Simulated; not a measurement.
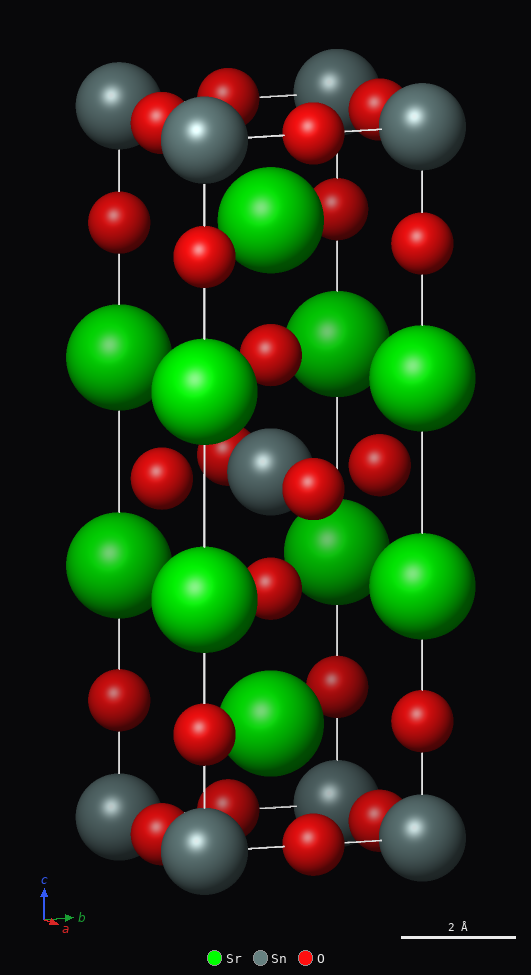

Spheres-only representation of a periodic structure, projected slightly off an axis. The wireframe shows the conventional unit cell.

Sr2SnO4, K₂NiF₄ type, space group I4/mmm (No. 139), a = 4.114 Å, b = 4.114 Å, c = 12.665 Å, α = 90.00°, β = 90.00°, γ = 90.00°. It goes back to a structure as deposited in the Crystallography Open Database. Earlier steps of the study may have refined or changed the cell and positions. The program was used for an electronic-structure calculation on it.

This one geometry was computed with an electronic-structure code (DFT, plane waves, PAW) at three levels of theory: PBE, LDA and r2SCAN.

### Which level gives the highest pressure at this volume, and what does that say about its equilibrium volume?

Highest: PBE (0.0 GPa), which points to the largest equilibrium volume. Lowest, with the smallest volume: LDA (-8.3 GPa). Levels within 0.5 GPa of each other can't be told apart.

### How does the band gap change with the level of theory?

LDA: a gap of 2.46 eV, indirect; PBE: a gap of 2.61 eV, indirect; r2SCAN: a gap of 3.23 eV, indirect.

### Collect the results in a table.

| level | cutoff (eV) | k-mesh of the run's cell | gap (eV) | pressure (GPa) |
| --- | --- | --- | --- | --- |
| PBE | 420 | 8×8×8 | 2.61 | 0.0 |
| LDA | 420 | 8×8×8 | 2.46 | -8.3 |
| r2SCAN | 500 | 8×8×8 | 3.23 | -4.0 |

Gaps are taken on the k-mesh, the band path or extra points of each run.

Wall-clock times with 7 atoms in the input: LDA single point, 2 min; PBE single point, 2.3 min; r2SCAN single point, 2.6 min. They ran on one thread of Intel Xeon at 2.7 GHz. Launch command: `dft run input.yaml --threads 1 --pin off --max-ram 2560MiB --backend cpu --events-out ev --progress --plain --runs-dir out`. Each time covers all that its run computed. The hosts were shared with other jobs. The program was a development build.
